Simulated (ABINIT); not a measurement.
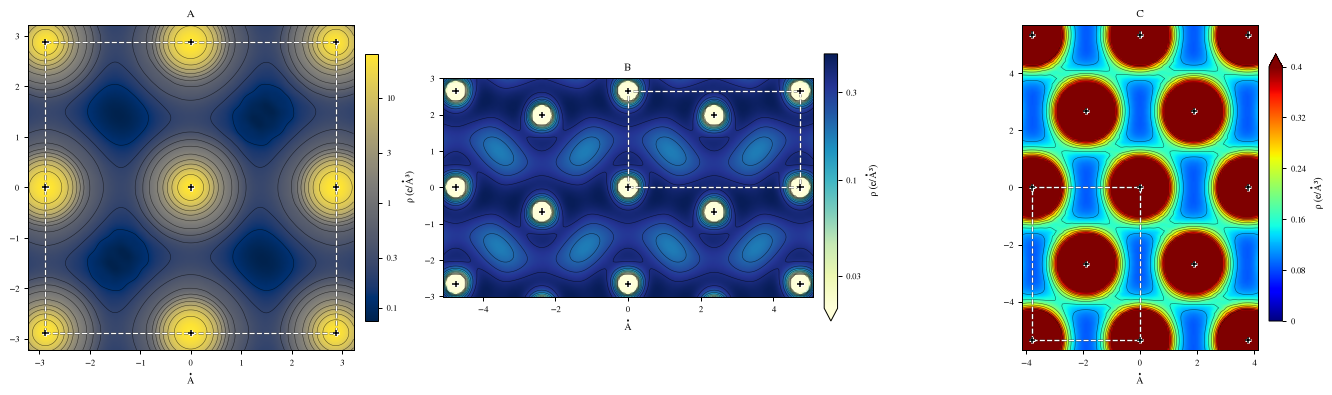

The valence charge density (pseudo) of 3 systems, each on a plane through atoms (crosses mark nuclei in the plane).

Level of theory: Kohn-Sham DFT of a periodic cell, PBE, JTH PAW PBE v2.0 (ABINIT 10.8.3).

System 1: Si, the (010) plane of the conventional cell. Space group I4₁/amd; a structure from a database of computed crystals, not necessarily the ambient phase; computed pressure about 3 GPa in this cell.

```
CELL_PARAMETERS angstrom
4.74274 0.00000 0.00000
0.00000 4.74274 0.00000
0.00000 0.00000 2.65853
ATOMIC_POSITIONS crystal
Si 0.00000 0.00000 0.50000
Si 0.50000 0.50000 0.00000
Si 0.50000 0.00000 0.25000
Si 0.00000 0.50000 0.75000
```

System 2: InAs, the (100) plane of the conventional cell. Space group Fm-3m; a structure from a database of computed crystals, not necessarily the ambient phase.

```cif
data_structure
_symmetry_space_group_name_H-M 'P 1'
_symmetry_Int_Tables_number 1
_cell_length_a 5.7546
_cell_length_b 5.7546
_cell_length_c 5.7546
_cell_angle_alpha 90.000
_cell_angle_beta 90.000
_cell_angle_gamma 90.000
_cell_volume 190.57
loop_
_atom_site_label
_atom_site_type_symbol
_atom_site_fract_x
_atom_site_fract_y
_atom_site_fract_z
_atom_site_occupancy
In1 In 0.50000 0.00000 0.00000 1
In2 In 0.00000 0.50000 0.00000 1
In3 In 0.00000 0.00000 0.50000 1
In4 In 0.50000 0.50000 0.50000 1
As1 As 0.00000 0.00000 0.00000 1
As2 As 0.50000 0.50000 0.00000 1
As3 As 0.50000 0.00000 0.50000 1
As4 As 0.00000 0.50000 0.50000 1
```

System 3: Sn, the (101̄) plane of the conventional cell. Space group Im-3m; a structure from a database of computed crystals, not necessarily the ambient phase.

```
Sn
1.0
     3.78930    0.00000    0.00000
     0.00000    3.78930    0.00000
     0.00000    0.00000    3.78930
Sn
2
Cartesian
  0.0000 0.0000 0.0000
  1.8947 1.8947 1.8947
```

Question: Match each panel to its system.

Answer: Panel A is system 2, InAs: the plane holds In and As. In–As (2.88 Å): the density is about 0.26 e/Å³ at the midpoint. Panel B is system 1, Si: the plane holds Si. Si–Si (2.46 Å): ρ at the midpoint is about 0.45 e/Å³. Panel C is system 3, Sn: the plane holds Sn. Sn–Sn (3.28 Å): ρ is about 0.16 e/Å³ halfway.

Timing: 3 timed runs behind this (PBE single point) took 13 to 45 s of wall time each, on one thread of AMD EPYC 7R43 (Zen 3) or Intel Xeon Platinum 8259CL (Skylake/Cascade Lake). Launch command: `abinit run.abi > log 2>&1`. The hosts were shared, so the times are rough.
